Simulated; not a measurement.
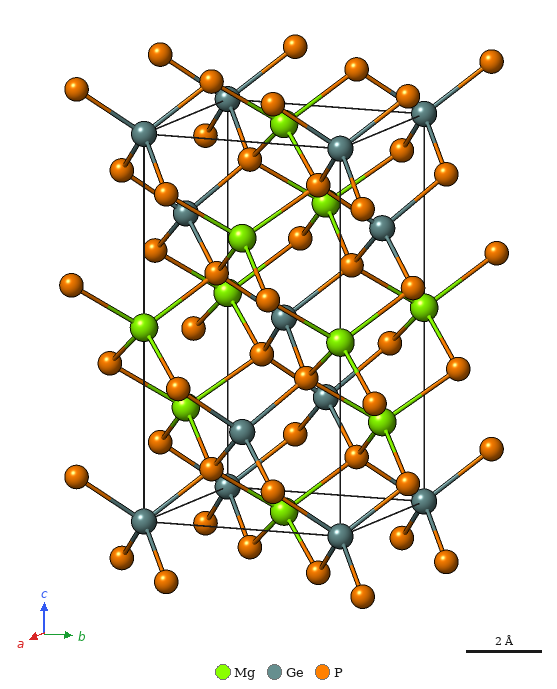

View slightly off an axis, drawn as a ball-and-stick model. The wireframe shows the conventional unit cell. Bonded atoms from the next cells complete the picture.

Cell parameters: a = 5.759 Å, b = 5.759 Å, c = 10.624 Å, α = 90.00°, β = 90.00°, γ = 90.00°.

The bonds drawn are Ge–P up to 2.94 Å, Mg–P up to 3.20 Å (cut-off distances).

The composition is MgGeP₂.

State the lattice type.

Answer. Body-centred tetragonal.

State the space group and its number.

Answer. I-42d (No. 122), with Mg on 4b, Ge on 4a and P on 8d.

Which prototype does it follow?

Answer. Chalcopyrite.

Describe the environment of the Mg atoms.

Answer. Each Mg has four P in a distorted tetrahedral arrangement at about 2.5 Å.

What are the neighbours of P?

Answer. Each P has two Mg and two Ge in a distorted tetrahedral arrangement (about 2.5 Å to Mg, 2.3 Å to Ge).

Describe the connectivity.

Answer. The bonds build a three-dimensional framework.

The structure comes from a structure listed in the Materials Project. Earlier steps of the study may have refined or changed the cell and positions. It was run through an electronic-structure code as a DFT input.

Run time: the PBEsol single point behind this (16 atoms in its input) needed 3.2 s of wall time on 4 threads (processor not recorded). The command was `dft run input.yaml --threads 4 --pin off --max-ram 5120MiB --backend cpu --events-out ev --progress --plain --runs-dir out`. The program was a development build.
